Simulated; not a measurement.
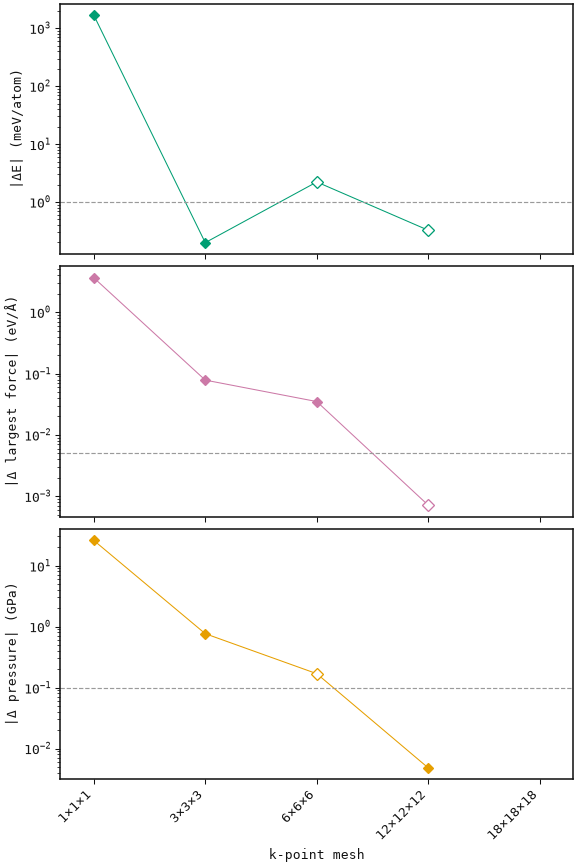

Convergence test: the k-point mesh is varied and all else is held.
Hf3N2 (R-3m, 5 atoms in the cell); DFT PBEsol, scalar-relativistic, plane waves, PAW; cutoff 420 eV, Gaussian smearing of 0.1 eV.
ΔE is the free energy less its value at the densest setting, 18×18×18.
Dashed lines or grey bands mark the tolerance: 1 meV/atom, 0.005 eV/Å and 0.1 GPa.
On logarithmic panels, open markers lie below the reference value and filled ones above.
The atoms sit off their equilibrium sites.

> What is enough for the free energy to 1 meV/atom?

The free energy is within 1 meV/atom of the densest setting's value from 12×12×12 on. The agreement at 3×3×3 is by chance. It is off by 1700 meV/atom at 1×1×1, 0.2 meV/atom at 3×3×3 and 2.2 meV/atom at 6×6×6. The system is metallic at this level, and the Fermi surface makes the k-point sum converge slowly and unevenly.

> How does the largest force behave (tolerance 0.005 eV/Å)?

The largest force is within 0.005 eV/Å of the densest setting's value from 12×12×12 on. That rests on a single mesh and may be a chance crossing. It is off by 3.7 eV/Å at 1×1×1, 0.078 eV/Å at 3×3×3 and 0.035 eV/Å at 6×6×6.

> How does the pressure behave (tolerance 0.1 GPa)?

The pressure is within 0.1 GPa of the densest setting's value from 12×12×12 on. It is off by 26 GPa at 1×1×1, 0.76 GPa at 3×3×3 and 0.17 GPa at 6×6×6.

Time and hardware: 5 timed runs behind this (PBEsol single point; inputs of 5 atoms) took 0.54 s to 1.9 min of wall time each (median 17 s), on one thread of Intel Xeon 6975P-C (Granite Rapids) or Intel Xeon at 2.5 GHz (Skylake/Cascade Lake). Launch command: `dft run input.yaml --threads 1 --pin off --max-ram 2560MiB --backend cpu --events-out ev --progress --plain --runs-dir out`. The hosts were shared with other jobs. The program was a development build.
